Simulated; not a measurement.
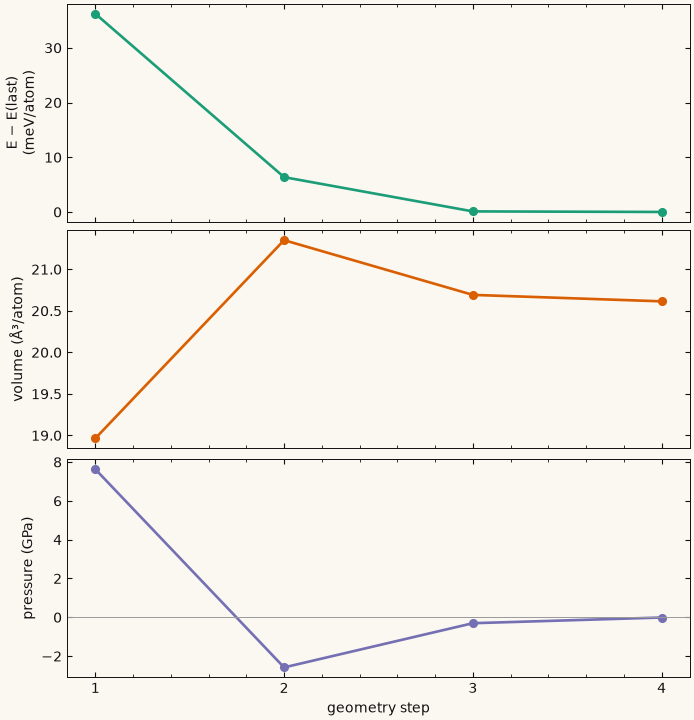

History of a geometry optimisation. Atoms and cell relax. A closing SCF on a freshly chosen basis isn't drawn.

The run: Sc3InB (Pm-3m, 5 atoms in the cell), by the program, DFT PBE, scalar-relativistic, plane waves, PAW; cutoff 420 eV, 8×8×8 k-mesh, Gaussian smearing of 0.1 eV.

### How did it end, and what did it gain?

The optimisation met its thresholds at geometry 4, counting the start as the first. The energy fell by about 36 meV/atom from the first step to the last. All forces vanish by symmetry, so only the cell moves.

### What happens to the cell?

The volume grows from 19.0 to 20.6 Å³ per atom (+9 %), overshooting to 21.3 at step 2, as the pressure goes from 7.6 GPa to about 0 GPa. The start was compressed.

The PBE cell relaxation behind this (5 atoms in its input) took 30 s on one thread (processor not recorded). The program was a development build.
